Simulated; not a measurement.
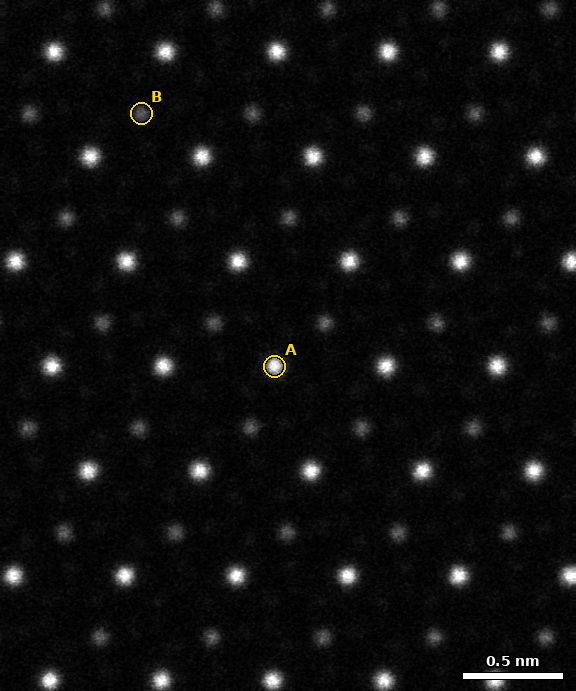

Z-contrast image of BaCuB2O5 (C2, No. 5) along [001]. Simulation: incoherent imaging, intensity Z^1.7 per atom, probe width 0.67 Å, thin sample. The probe carries 25 % of its weight in a tail 2.5 times as wide. Shot noise and a slight drift were added. Atomic positions: the end point of a relaxation (final pressure about 1 GPa) with the program, DFT, PAW plane waves, pbe.

```
Ba B O Cu
1.0
     6.53677    0.00000    0.00000
     0.00000    9.23817    0.00000
    -0.42812    0.00000    3.97974
Ba B O Cu
2 4 10 2
Cartesian
  3.2684 4.6480 0.0000
  0.0000 0.0289 0.0000
  4.2670 7.4604 1.6153
  1.8417 7.4604 2.3644
  0.9986 2.8413 1.6153
  5.1101 2.8413 2.3644
  3.0543 6.8188 1.9899
  1.9402 2.1053 0.9695
  4.1685 2.1053 3.0102
  4.4828 8.7873 1.8747
  1.6259 8.7873 2.1050
  -0.2141 2.1997 1.9899
  5.2085 6.7244 0.9695
  0.9001 6.7244 3.0102
  1.2144 4.1682 1.8747
  4.8943 4.1682 2.1050
  3.0543 0.8522 1.9899
  -0.2141 5.4713 1.9899
```

Q: Which atoms make up the marked columns?

A: Ba (1 Ba per 4.00 Å along the beam; the brightest kind). B: Cu (1 Cu per 4.00 Å along the beam; about 35 % of the brightest peak). Brightness is counted from the darkest point of the image.

The run behind this (9 atoms in its input) took 57 s on 2 threads of Intel Xeon 6975P-C (Granite Rapids), with a peak memory of 0.6 GiB. The command was `dft run input.yaml --threads 2 --pin off --max-ram 4096MiB --backend cpu --events-out ev --progress --plain --runs-dir out`. The host was shared, and the program was a development build.
